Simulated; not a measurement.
## Electronic structure of LiBe in real space

Input file:

```
crystal:
  lattice:
    - [2.7620421571, 0.0, 0.0]
    - [0.0, 2.7620421571, 0.0]
    - [0.0, 0.0, 2.7620421571]
  atoms:
    - { symbol: Li, position: [0.0, 0.0, 0.0] }
    - { symbol: Be, position: [0.5, 0.5, 0.5] }
basis:
  ecutwfc: 500
kpoints:
  mp_grid: { grid: [14, 14, 14] }
hamiltonian:
  xc: r2scan
scf:
  occupations: { method: gaussian, width: 0.1 }
output:
  forces: true
  stress: true
  eigenvalues: true
  write_density: true
  write_potential: true
  elf: true
  volumetric_format: npy
```

Command:

```sh
dft run input.yaml --threads 1 --pin off --max-ram 1331MiB --backend cpu --events-out ev --progress --plain --runs-dir out
```

Below, planes, directions and counts refer to the conventional cell (a = 2.76 Å, b = 2.76 Å, c = 2.76 Å, α = 90.00°, β = 90.00°, γ = 90.00°).

Space group Pm-3m; a structure from a database of computed crystals, not necessarily the ambient phase; changed on purpose from its base cell (functional r2SCAN, strained and moved within the space group); computed pressure about 4 GPa in this cell; computed without spin polarisation.

Computed with DFT r2SCAN, scalar-relativistic, plane waves, PAW.

Core electrons are frozen (PAW), and the valence fields are smoothed inside the atomic spheres.

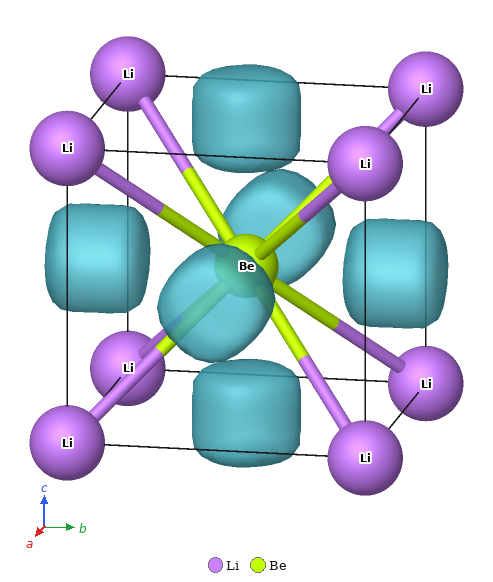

Figure 1. Isosurface of the electron localisation function at 0.7 (cyan), seen slightly off an axis. Only the valence region is drawn (cores and ρ < 0.01 e/Å³ removed). Sticks mark near contacts.

What do the ELF domains correspond to?

The surface consists of three pockets between the atoms, centred on no nucleus (multi-centre or interstitial), counted in one cell of 2 atoms. Regions shared between cells count once. Along the contacts the grid gives the following. Li–Be (2.39 Å): the ELF is about 0.50 at the midpoint.

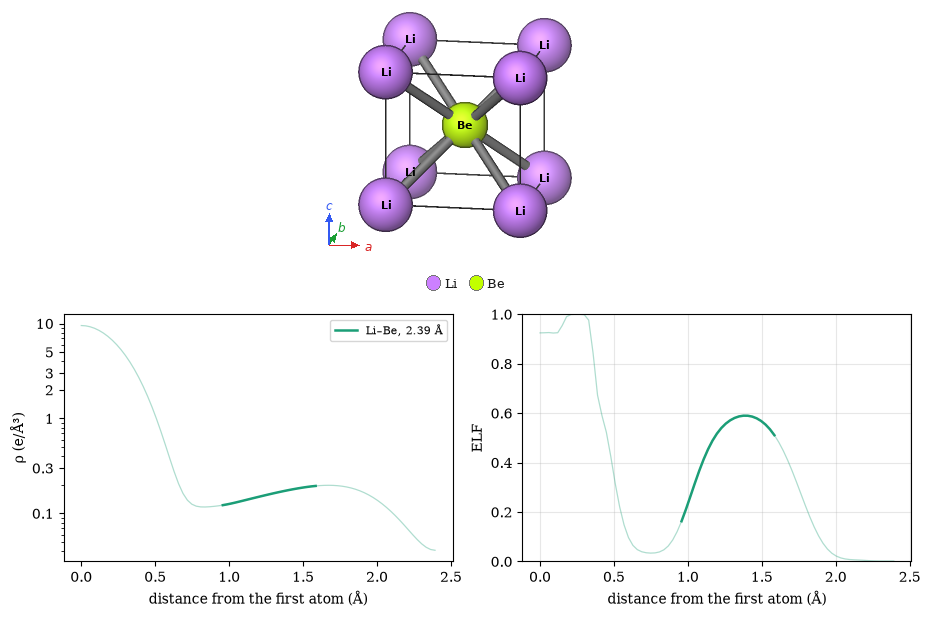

Figure 2. Valence electron density and electron localisation function along straight lines between neighbouring atoms. Thin, pale parts lie inside the atomic spheres. The structure is drawn too.

What can be read from the curves?

Li–Be (2.39 Å): ρ is about 0.15 e/Å³ halfway; the ELF is about 0.50 at the midpoint.

Does the calculation give a band gap?

It has no gap at the Fermi level in this calculation.

Run time: the r2SCAN single point behind this (2 atoms in its input) took 7.1 s on one thread (processor not recorded). The program was a development build.
